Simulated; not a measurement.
AlRh

```cif
data_structure
_symmetry_space_group_name_H-M 'P 1'
_symmetry_Int_Tables_number 1
_cell_length_a 2.8617
_cell_length_b 2.8617
_cell_length_c 3.1297
_cell_angle_alpha 90.000
_cell_angle_beta 90.000
_cell_angle_gamma 90.000
_cell_volume 25.63
loop_
_atom_site_label
_atom_site_type_symbol
_atom_site_fract_x
_atom_site_fract_y
_atom_site_fract_z
_atom_site_occupancy
Al1 Al 0.00000 0.00000 0.00000 1
Rh1 Rh 0.50000 0.50000 0.50000 1
```

Space group P4/mmm; a structure from a database of computed crystals, not necessarily the ambient phase; changed on purpose from its base cell (strained and moved within a subgroup); computed pressure about 13 GPa in this cell; computed without spin polarisation.

These are results of an electronic-structure code, DFT PBE, scalar-relativistic, plane waves, PAW, not measurements.

What will maps of the valence pseudo-density and electron localisation function show?

Al–Rh (2.56 Å): the density is about 0.37 e/Å³ at the midpoint; the ELF is about 0.35 at the midpoint.
Al–Al (2.86 Å): the density is about 0.22 e/Å³ at the midpoint; the ELF is about 0.45 at the midpoint.
Rh–Rh (2.86 Å): ρ at the midpoint is about 0.31 e/Å³; the ELF is about 0.30 at the midpoint.

Does the calculation make it a metal, or give it a gap?

It has no gap at the Fermi level at this level of theory.

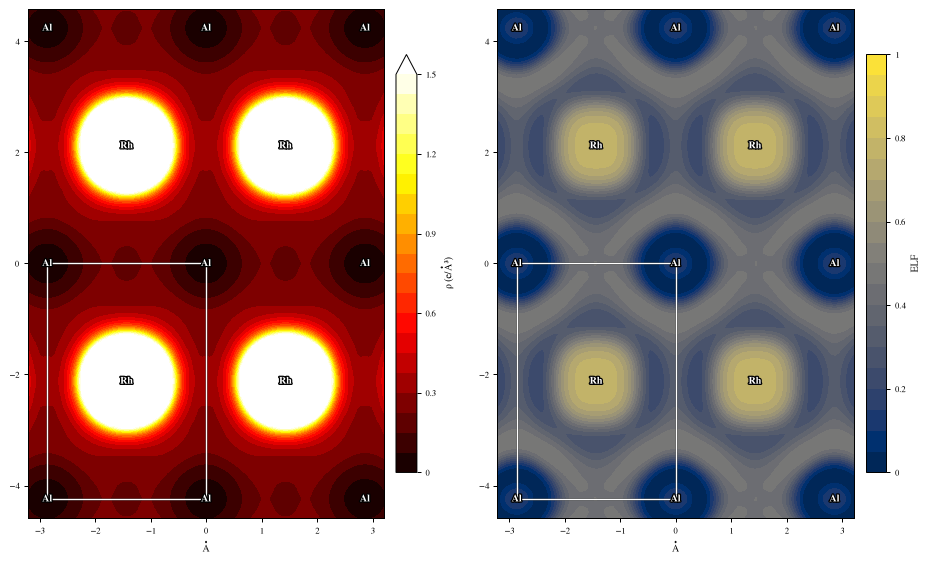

Computed valence pseudo-density and electron localisation function on the (101̄) plane of the conventional cell, in this order. 

In a PAW calculation such maps are meaningful between the atoms, not at the nuclei.

Cost: the PBE single point behind this (2 atoms in its input) needed 2.4 s (wall time) on one thread (processor not recorded). Launch command: `dft run input.yaml --threads 1 --pin off --max-ram 1331MiB --backend cpu --events-out ev --progress --plain --runs-dir out`. The program was a development build.
